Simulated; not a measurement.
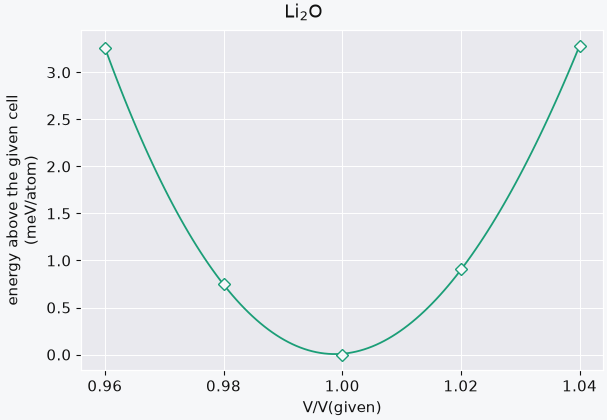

The plot gives the computed energy above the given cell against V/V(given) for Li₂O, space group Fm-3m (No. 225).

Starting cell:
```cif
data_structure
_symmetry_space_group_name_H-M 'P 1'
_symmetry_Int_Tables_number 1
_cell_length_a 3.2726
_cell_length_b 3.2726
_cell_length_c 3.2726
_cell_angle_alpha 60.000
_cell_angle_beta 60.000
_cell_angle_gamma 60.000
_cell_volume 24.78
loop_
_atom_site_label
_atom_site_type_symbol
_atom_site_fract_x
_atom_site_fract_y
_atom_site_fract_z
_atom_site_occupancy
Li1 Li 0.25000 0.25000 0.25000 1
Li2 Li 0.75000 0.75000 0.75000 1
O1 O 0.00000 0.00000 0.00000 1
```

How it was computed, with an electronic-structure code: plane-wave density functional theory, PAW datasets, Gaussian smearing 0.05 eV: equation of state, the given cell scaled in volume with shape and atoms relaxed at each volume (as far as symmetry leaves them free); third-order Birch-Murnaghan fit. Level: PBE, no spin polarisation.

```csv
setting,value
PAW set,soft_2
wave cutoff,420 eV
k mesh,12×12×12
symmetry use,detected
```

V(given) is 8.26 Å³/atom.

From this curve and the settings, what does the calculation give for the pressure and gap on the k mesh at the same points?

The pressure falls from 3.382 GPa at V/V(given) 0.96 to −2.977 GPa at 1.04, and changes sign near 1.00. The gap on the k mesh stays open and runs from 5.060 eV at V/V(given) 0.96 to 4.903 eV at 1.04.

```tsv
V/V(given)	pressure (GPa)	gap on the k mesh (eV)
0.96	3.382	5.060
0.98	1.554	5.021
1.00	-0.105	4.981
1.02	-1.610	4.942
1.04	-2.977	4.903
```

Timing: 5 of the runs behind this (PBE single point; inputs of 3 atoms) took 0.28 to 3.9 s of wall time each (median 0.32 s), on 4 threads of Intel Xeon 6975P-C (Granite Rapids). Launch command: `dft run input.yaml --threads 4 --pin off --max-ram 7168MiB --backend cpu --events-out ev --progress --plain --runs-dir out`. The hosts were shared, and the program was a development build.
